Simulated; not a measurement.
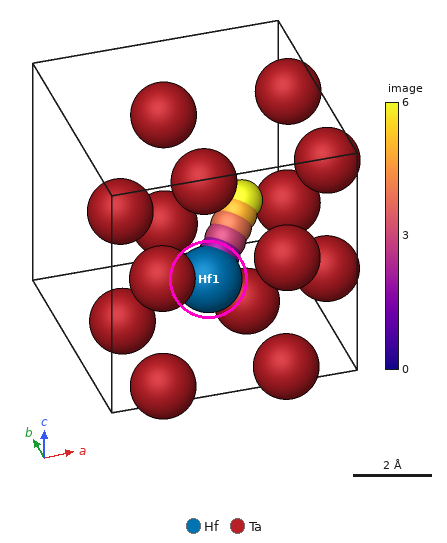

A search for the minimum-energy path of a defect cell of composition HfTa14 (15 atoms in the cell) by the nudged elastic band. Images are numbered from 0 (start) to 6 (end). The start is drawn whole; smaller spheres mark the moving atoms (Hf) in the later images, joined by lines and coloured by the number of the image. Style: spheres-only. Shown: the simulation cell (origin moved), from a free direction. The moving atom is ringed, with any periodic copies.

Method: DFT PBE, scalar-relativistic, plane waves, PAW. Set-up: plane-wave cutoff 420 eV; k-point mesh 4 × 4 × 4; Gaussian smearing 0.1 eV; 5 movable images; climbing image.

Question: What moves, how far, and at what cost in energy?

Answer: The Hf atom travels furthest, 2.31 Å from end to end, along [1 1 1], on a straight line. At the highest image its nearest neighbour (Ta) is 2.83 Å away, against 2.86 Å at the start, and the surrounding atoms stand up to 0.06 Å off the mean of their end positions. The two ends have the same energy, and the highest point, image 3, lies 0.63 eV above the start. The band is converged.

Limits of the set-up: the periodic images lie only 6.6 Å apart, so the values are limited by the cell's size.

Cost: a run of the PBE path search behind this (15 atoms in its input) took 10 min (wall time) on 4 threads of Intel Xeon Platinum 8559C (Emerald Rapids), with a peak memory of 4.6 GiB. Command: `dft run input.yaml --threads 4 --pin off --max-ram 8192MiB --backend cpu --events-out ev --progress --plain --runs-dir out`. The host was shared, so the time is rough. The program was a development build.
